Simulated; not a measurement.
# Run report: Fe3Co3H, geometry relaxation (part 3 of 3)

The same run, continued: Fe3Co3H (slab, 7 atoms in the cell); DFT PBEsol, scalar-relativistic, plane waves, PAW, spin-polarised; cutoff 420 eV, 10×10×1 k-mesh, Gaussian smearing of 0.1 eV, collinear spins. The structure derives from an entry of the Crystallography Open Database. The input holds or restrains some coordinates. It belongs to a series of runs on one base structure; here: H over the place (0/3, 0/3) of the surface cell, its height relaxed.

Geometry of the input (Å; fractional positions):
```
2.8004  0.0000  0.0000
0.0000  2.8004  0.0000
0.0000  0.0000  26.0010
Fe 0.5000  0.5000  0.3269
Co 0.0000  0.0000  0.3808
Fe 0.5000  0.5000  0.4346
Co 0.0000  0.0000  0.4875
Fe 0.5000  0.5000  0.5438
Co 0.0000  0.0000  0.5915
H  0.0000  0.0000  0.6522
```

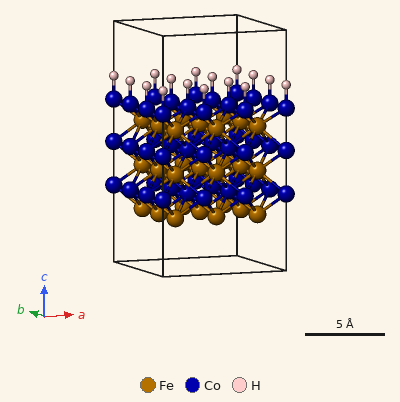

Figure 1. The geometry at step 3 of the log (ball-and-stick view of the 3 × 3 repeat of the cell, with the vacuum cut short, seen slightly off an axis).

```
WARN: The output density's exchange-correlation potential varies sharply where the density is thin. Do not read a vacuum level from v_tot or v_xc, or from such a field of the output density. On a cell that repeats whose density bears no net charge and no dipole along the vacuum's axis use v_es (v_loc + v_h of the components); under efield.dipole_correction with no amplitude use v_es + v_field, which holds any external_charges[].barrier, or the levels of the report's work_function block, which leave it out; under a non-zero efield.amplitude the vacuum is tilted and has no level; on a cell that repeats and bears such a dipole with no correction it is tilted too, and efield.dipole_correction with no amplitude gives each side of its ramp a level where efield: is served; in a cell that repeats whose density bears a net charge (total_charge, or a fill off its count) it is curved and has none; of a slab under crystal.periodic whose density bears no net charge use v_es, which has a level on each side, short of where the two are joined; of another it falls or rises all the way out and has none; of a slab beside external_charges read slab_vacuum_level instead, which it has where they leave it neutral. The grid or the basis barely resolves most such structure, and the values can differ between equally converged runs; as a rule a tighter scf.convergence.dr2_threshold does not remove it. Where the density itself ripples (under the LDA too) a higher basis.ecutwfc lessens it. The files hold the spikes' plane waves up to the density's cutoff. Files: v_tot_of_output_density and the like, and their columns of v_z.tsv (output.write_potential); v_xc_of_output_density and the like, and their columns of v_comp_z.tsv (output.write_potential_components). Measured: with its Gaussian average of σ = 0.25 Å subtracted twice, the exchange-correlation potential is over 0.1 eV at 345 of the grid points where the equally averaged density (valence and model cores) is under 1e-3 e/Å³, and 0.531 eV at the most among them, at an averaged density of 2.9e-8 e/Å³. The input density's (outcome.potential() and, of a run that writes arrays, v_tot and v_xc) is over 0.1 eV, so measured, at 19 points of its own thin density, 0.271 eV at the most. See output.write_potential in the manual, Limitations
SCF converged after 4 iterations
Magnetization: 12.8235 μB (56.4118 up, 43.5882 down)
Absolute magnetization: 13.6118 μB (∫|ρ↑−ρ↓|, with the PAW one-centre terms)
Spin contamination: 0.2350 ħ² per cell (⟨S²⟩ above its minimum at these occupations)
Per-site moments (μB) at R_I (Å): [(2.931937149634093, 1.000408043521343), (1.7863998576554074, 1.000408043521343), (2.7302420085958263, 0.994163222395491), (1.7267636628955876, 0.994163222395491), (2.553504363793182, 0.963580786145948), (0.9931434036409033, 0.6136829444971019), (-0.05735726594722425, 0.6136829444971019)]
Free energy (F): -28638.272185 eV
Harris-Foulkes:  -28638.272185 eV  (|F-HF|=8.28e-8)
Internal energy: -28638.247135 eV  (E = F + TS)
E sigma→0 (E₀):  -28638.259660 eV
Entropy (-TS):   -0.025050 eV (-3.579 meV/atom)
Fermi energy:    2.898168 eV
Dipole field:    D = -0.071038 V/Å  (p = -0.080051 e·Å, saw-weighted, corrected)
Work function:   Φ+ = 5.8817 eV   Φ− = 4.0346 eV
Levels:          The Fermi level and band energies are counted from a zero that moves with the ramp; work functions are not
--- Per-component energies (eV) ---
  E_band       = -2942.445873
  E_kinetic    = 2420.887677
  E_local      = -244533.380018  (includes V_loc(G=0)·N_el)
  E_nonlocal   = 2036.806012
  E_hartree    = 120287.307243
  E_xc         = -828.849516
  E_vxc        = -1073.184164  (∫ρ·V_xc dr)
  E_paw        = -8458.853517  (= ΣΔE_a)
  E_vpaw       = -2363.353806  (= ΣTr[D̂ρ^β])
  E_aug_tail   = 0.001676  (compensation charges beyond the density's cutoff)
  E_efield     = 0.002843  (sawtooth field / dipole correction)
  E_vefield    = -4.812781  (∫n·V_field dr)
  E_ewald      = 100436.727601
  E_core_change = 1.102863  (= ΣΔE_core)
  E_smearing   = -0.025050  (= −TS)
  E_closure    = -0.000000  (closes the sum)
  Σ components = -28638.272185   (vs F -28638.272185, Δ=0.00e0)
--- Forces (eV/Å), atoms counted from 1 ---
  atom   1  Fe     0.00000000     0.00000000     0.33478751
  atom   2  Co    -0.00000000     0.00000000    -0.46898792
  atom   3  Fe     0.00000000     0.00000000     0.12916147
  atom   4  Co    -0.00000000     0.00000000    -0.05403569
  atom   5  Fe     0.00000000     0.00000000     0.07459937
  atom   6  Co    -0.00000000     0.00000000    -0.00134352
  atom   7  H     -0.00000000     0.00000000    -0.01423526
  max |Σ_I F_I| component: 5.40e-5 eV/Å
--- Band table (eV; the first three rows and the last of 42) ---
  k-point 0 ↑: bands = ["-93.2195", "-93.0643", "-92.2536", "-85.6767", "-85.6641", "-85.4037", "-56.6261", "-56.6261", "-56.5543", "-56.4495", "-56.4465", "-56.4465", "-55.7107", "-55.6222", "-55.6222", "-51.9942", "-51.8372", "-51.7972", "-51.7972", "-51.7517", "-51.7517", "-51.6077", "-51.5216", "-51.5216", "-6.0021", "-4.7074", "-3.0915", "-2.4672", "-2.4453", "-1.9622", "-1.8666", "-1.4781", "-1.0991", "-0.7629", "-0.1590", "-0.1590", "-0.0843", "-0.0354", "0.0434", "0.0434", "0.3304", "0.3304", "0.3949", "0.6764", "0.6789", "0.8366", "0.8837", "0.8837", "1.2686", "1.2984", "1.4719", "1.5567", "1.5567", "1.8573", "1.9886", "2.1628", "2.1628", "2.6460", "3.5068", "5.5987", "6.9247", "7.9491", "8.4802", "9.4163", "9.7460", "11.1637", "12.0271", "12.9382", "12.9382", "13.8556"]
  k-point 1 ↑: bands = ["-93.2191", "-93.0639", "-92.2532", "-85.6761", "-85.6636", "-85.4031", "-56.6308", "-56.6255", "-56.5541", "-56.4512", "-56.4492", "-56.4460", "-55.7105", "-55.6269", "-55.6216", "-51.9934", "-51.8364", "-51.8041", "-51.7969", "-51.7584", "-51.7513", "-51.6067", "-51.5285", "-51.5214", "-5.7970", "-4.5256", "-2.9610", "-2.3935", "-2.3510", "-1.8947", "-1.8018", "-1.4178", "-1.0651", "-0.7388", "-0.2933", "-0.2560", "-0.2435", "-0.0508", "0.0353", "0.1101", "0.1419", "0.4589", "0.5256", "0.6077", "0.7538", "0.7665", "0.8938", "1.1642", "1.1852", "1.2608", "1.3059", "1.4924", "1.7709", "1.8739", "1.9158", "2.0843", "2.2506", "2.6288", "3.6293", "5.7738", "7.1177", "8.1458", "8.6766", "9.6153", "9.9340", "11.3403", "11.4775", "12.2346", "13.1682", "13.2973"]
  k-point 2 ↑: bands = ["-93.2181", "-93.0629", "-92.2522", "-85.6746", "-85.6620", "-85.4016", "-56.6430", "-56.6241", "-56.5536", "-56.4634", "-56.4484", "-56.4446", "-55.7101", "-55.6389", "-55.6200", "-51.9913", "-51.8343", "-51.8220", "-51.7960", "-51.7759", "-51.7501", "-51.6042", "-51.5465", "-51.5209", "-5.2045", "-4.0222", "-2.6711", "-2.2110", "-2.0968", "-1.8431", "-1.6615", "-1.2795", "-0.7231", "-0.6739", "-0.5435", "-0.4915", "-0.2691", "-0.0893", "-0.0516", "0.0249", "0.0574", "0.4659", "0.5483", "0.6997", "0.8301", "0.9046", "0.9668", "0.9998", "1.2194", "1.2472", "1.2924", "1.4126", "1.8208", "1.8437", "2.0054", "2.1199", "2.3527", "2.6352", "3.9489", "6.2008", "7.6537", "8.6426", "8.8614", "9.2563", "9.8093", "10.4855", "10.8766", "12.0430", "12.4391", "12.8924"]
  k-point 20 ↓: bands = ["-91.0346", "-90.9554", "-90.8146", "-82.4651", "-82.3862", "-82.3179", "-54.5298", "-54.5298", "-54.5132", "-54.4684", "-54.4369", "-54.4369", "-54.4036", "-54.1720", "-54.1720", "-48.7635", "-48.7635", "-48.7113", "-48.6761", "-48.6761", "-48.6292", "-48.6118", "-48.5884", "-48.5884", "-1.2757", "-1.1128", "-0.4793", "-0.3335", "0.2734", "0.2734", "0.4184", "0.4184", "0.7381", "0.7627", "0.7627", "0.8089", "1.0013", "1.0013", "1.2430", "1.8317", "1.8317", "3.4726", "3.4760", "3.5744", "3.5756", "3.8081", "3.8218", "3.8455", "3.8455", "4.0924", "4.3811", "4.4964", "4.5630", "4.6337", "4.6554", "4.6554", "5.2899", "7.0994", "7.0994", "9.5392", "9.5392", "11.0014", "11.0455", "11.2237", "11.3568", "12.0491", "12.0788", "12.2814", "12.2814", "12.4210"]
--- Relaxed structure (4 steps of the walk, 4 accepted, 0 SCFs on fresh bases) ---
  F+E_penalty+E_count = -28638.27218515 eV   max|allowed force component| = 1.424e-2 eV/Å
  atoms:
    - { symbol: Fe, position: [0.5, 0.5, 0.32690999240000007] }
    - { symbol: Co, position: [0.0, 0.0, 0.38076199580000003] }
    - { symbol: Fe, position: [0.5, 0.5, 0.43461399920000005] }
    - { symbol: Co, position: [0.0, 0.0, 0.48745111000000013] }
    - { symbol: Fe, position: [0.5, 0.5, 0.5438155382000001] }
    - { symbol: Co, position: [0.0, 0.0, 0.5914735573000001] }
    - { symbol: H, position: [0.0, 0.0, 0.6486911221433955] }
--- Löwdin populations: 7 sites ---
  site symbol       q [e]    m [muB]
     0     Fe     15.7357     3.1225
     1     Co     16.7939     1.7960
     2     Fe     15.7649     2.8022
     3     Co     16.7734     1.7179
     4     Fe     15.7594     2.6285
     5     Co     16.7505     1.2032
     6      H      1.0817    -0.1213
  spilling = 0.013405 (of n_electrons = 100.000000)
```

File populations.tsv
```
# site	symbol	l	j	q_up	q_dn
# orbitals = lowdin
# n_electrons = 100.000000
# spilling = 0.013405
0	Fe	0_3S	-	0.996517	0.996677
0	Fe	0_4S	-	0.542289	0.466604
0	Fe	1_3P	-	2.998709	2.997798
0	Fe	2_3D	-	4.891584	1.845527
1	Co	0_3S	-	0.993527	0.993241
1	Co	0_4S	-	0.483009	0.491389
1	Co	1_3P	-	2.999019	2.998068
1	Co	2_3D	-	4.819364	3.016251
2	Fe	0_3S	-	0.992984	0.993446
2	Fe	0_4S	-	0.478277	0.487467
2	Fe	1_3P	-	2.998608	2.998284
2	Fe	2_3D	-	4.813678	2.002117
3	Co	0_3S	-	0.993238	0.993260
3	Co	0_4S	-	0.463201	0.490647
3	Co	1_3P	-	2.998787	2.998085
3	Co	2_3D	-	4.790411	3.045777
4	Fe	0_3S	-	0.992203	0.992623
4	Fe	0_4S	-	0.459733	0.479240
4	Fe	1_3P	-	2.998223	2.997967
4	Fe	2_3D	-	4.743825	2.095630
5	Co	0_3S	-	0.991226	0.991622
5	Co	0_4S	-	0.443614	0.464324
5	Co	1_3P	-	2.996791	2.996757
5	Co	2_3D	-	4.545217	3.320941
6	H	0_1S	-	0.480204	0.601476
```

Trajectory as extended XYZ (Å, eV, eV/Å), 4 frames, from step=1 to step=4
```
7
Lattice="2.8004 0.0000 0.0000 0.0000 2.8004 0.0000 0.0000 0.0000 26.0010" Properties=species:S:1:pos:R:3:forces:R:3 step=1 energy=-28638.22303
Fe    1.4002    1.4002    8.5000    0.0000   0.0000   0.3359
Co    0.0000    0.0000    9.9002    0.0000   0.0000  -0.4712
Fe    1.4002    1.4002   11.3004    0.0000   0.0000   0.1416
Co    0.0000    0.0000   12.6742    0.0000   0.0000  -0.0397
Fe    1.4002    1.4002   14.1398    0.0000   0.0000   0.0234
Co    0.0000    0.0000   15.3789    0.0000   0.0000   0.9870
H     0.0000    0.0000   16.9589    0.0000   0.0000  -0.9770
7
Lattice="2.8004 0.0000 0.0000 0.0000 2.8004 0.0000 0.0000 0.0000 26.0010" Properties=species:S:1:pos:R:3:forces:R:3 step=2 energy=-28638.26525
Fe    1.4002    1.4002    8.5000    0.0000   0.0000   0.3351
Co    0.0000    0.0000    9.9002    0.0000   0.0000  -0.4697
Fe    1.4002    1.4002   11.3004    0.0000   0.0000   0.1336
Co    0.0000    0.0000   12.6742    0.0000   0.0000  -0.0486
Fe    1.4002    1.4002   14.1398    0.0000   0.0000   0.0557
Co    0.0000    0.0000   15.3789    0.0000   0.0000   0.3952
H     0.0000    0.0000   16.8990    0.0000   0.0000  -0.4023
7
Lattice="2.8004 0.0000 0.0000 0.0000 2.8004 0.0000 0.0000 0.0000 26.0010" Properties=species:S:1:pos:R:3:forces:R:3 step=3 energy=-28638.27218
Fe    1.4002    1.4002    8.5000    0.0000   0.0000   0.3348
Co    0.0000    0.0000    9.9002    0.0000   0.0000  -0.4689
Fe    1.4002    1.4002   11.3004    0.0000   0.0000   0.1292
Co    0.0000    0.0000   12.6742    0.0000   0.0000  -0.0541
Fe    1.4002    1.4002   14.1398    0.0000   0.0000   0.0741
Co    0.0000    0.0000   15.3789    0.0000   0.0000  -0.0017
H     0.0000    0.0000   16.8666    0.0000   0.0000  -0.0138
7
Lattice="2.8004 0.0000 0.0000 0.0000 2.8004 0.0000 0.0000 0.0000 26.0010" Properties=species:S:1:pos:R:3:forces:R:3 step=4 energy=-28638.27219
Fe    1.4002    1.4002    8.5000    0.0000   0.0000   0.3348
Co    0.0000    0.0000    9.9002    0.0000   0.0000  -0.4690
Fe    1.4002    1.4002   11.3004    0.0000   0.0000   0.1292
Co    0.0000    0.0000   12.6742    0.0000   0.0000  -0.0540
Fe    1.4002    1.4002   14.1398    0.0000   0.0000   0.0746
Co    0.0000    0.0000   15.3789    0.0000   0.0000  -0.0013
H     0.0000    0.0000   16.8666    0.0000   0.0000  -0.0142
```

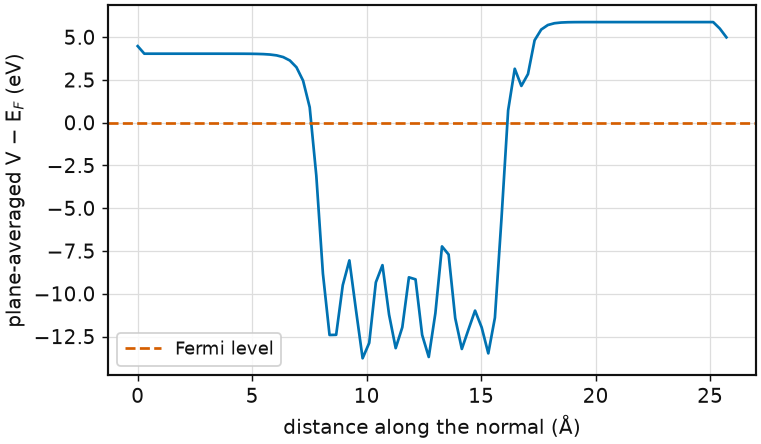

Figure 2. Plane average of the electrostatic potential energy of an electron across the cell, from the Fermi level. The vacuum level lies 5.88 eV above the Fermi level on the upper side and 4.03 eV on the lower.

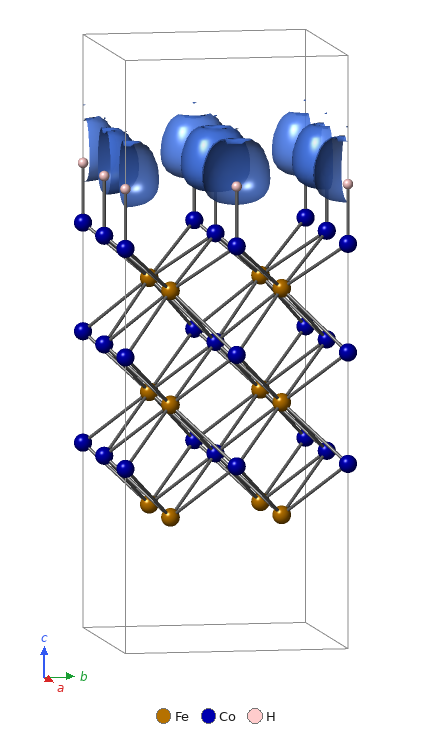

Figure 3. Isosurface of the electron localisation function at 0.75 (blue), seen slightly off an axis. Core shells and regions of very low density are left out. Sticks mark near contacts. Profiles from the grid: Co–H (1.49 Å): the ELF climbs to about 1 towards the hydrogen, as it does in any bond to H. Fe–Co (2.34 Å): the ELF is about 0.25 at the midpoint; no shared electron pair. The fields are those of the smooth PAW valence density.

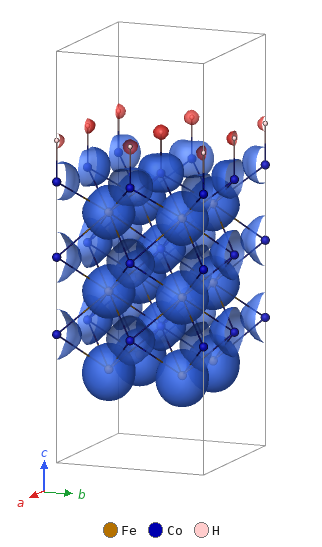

Figure 4. Isosurfaces of the spin density (up minus down) at +0.1 (blue) and −0.1 e/Å³ (red), seen slightly off an axis. Sticks mark near contacts. The cell of the calculation (7 atoms) carries 12.8 μB net.

Summary

```tsv
quantity	value
outcome	converged under the restraints of the input
electrons treated	100
free energy	−28638.2722 eV
work function, top face	5.88 eV
work function, bottom face	4.03 eV
Fermi energy	2.898 eV
gap on the k-point mesh	none (metallic)
net moment of the cell	12.82 μB
integrated absolute moment	13.61 μB
final volume	203.91 Å³
work function (upper face)	5.88 eV
largest force (length of the vector) at the end, held atoms and coordinates included	0.469 eV/Å
wall time	99 s (CPU time 6.5 min)
peak memory	0.92 GiB
```

Remarks

Warnings of the run: the exchange-correlation potential is rough where the density is thin.

Hardware: 4 threads of Arm Neoverse V2. The host was shared with other jobs. The program was a development build.
